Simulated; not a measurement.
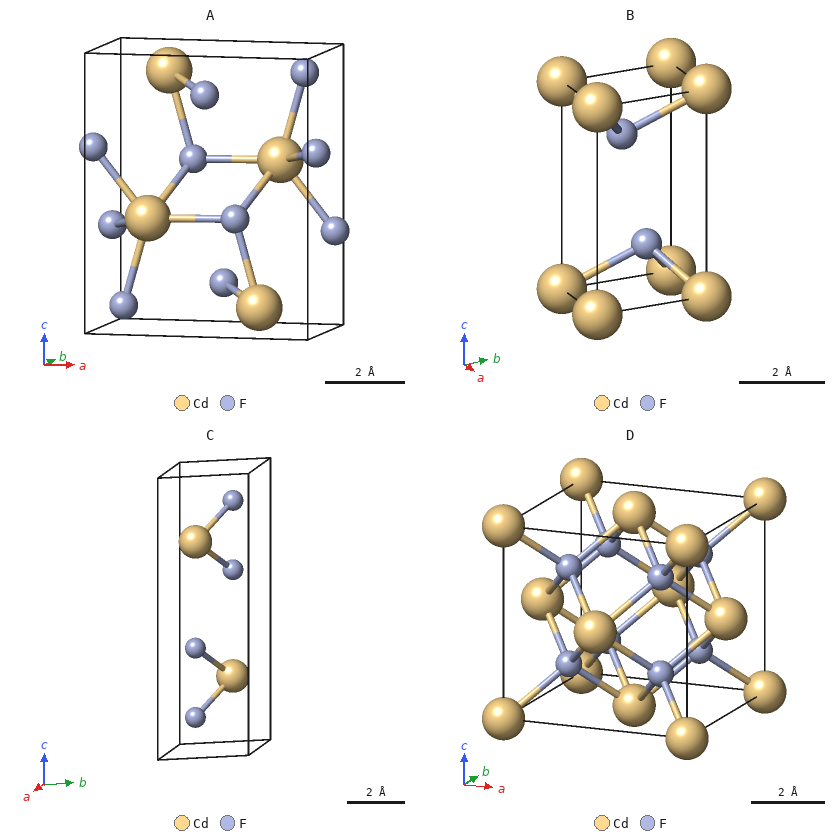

Four structures of CdF2, each relaxed to rest (conventional cells in solid outline, small ones repeated, each panel with its own scale). Method: DFT PBE, scalar-relativistic, plane waves, PAW, without spin polarisation.

**What are the structures shown?**

A: 12 atoms a cell on a primitive orthorhombic lattice, Pnma; B: cadmium iodide (CdI₂, 1T) type, P-3m1; C: 6 atoms a cell on a primitive hexagonal lattice, P6_3/mmc; D: fluorite (CaF₂ type), Fm-3m.

**Rank them by energy, lowest first.**

D, then A (+46 meV/atom), B (+68 meV/atom) and C (+252 meV/atom), energies at zero smearing.

**Collect the results in a table.**

| panel | structure | E − E(lowest) (meV/atom) | volume (Å³/atom) | gap (eV) |
| --- | --- | --- | --- | --- |
| D | Fm-3m | 0 | 13.7 | 2.92 |
| A | Pnma | 46 | 13.0 | 2.81 |
| B | P-3m1 | 68 | 18.1 | 3.43 |
| C | P6_3/mmc | 252 | 16.4 | 2.46 |

Some of these may be structure types tried for this composition rather than known phases, and the most stable form need not be among them. Gaps are taken on the k-mesh, the band path or extra points of each run.

Time and hardware: 4 timed runs behind this (PBE cell relaxation; inputs of 3 to 12 atoms) took 4 s to 3.6 min of wall time each, on 1 to 4 threads of Arm Neoverse V2 or Intel Xeon at 2.5 GHz (Skylake/Cascade Lake). The hosts were shared, and the program was a development build.
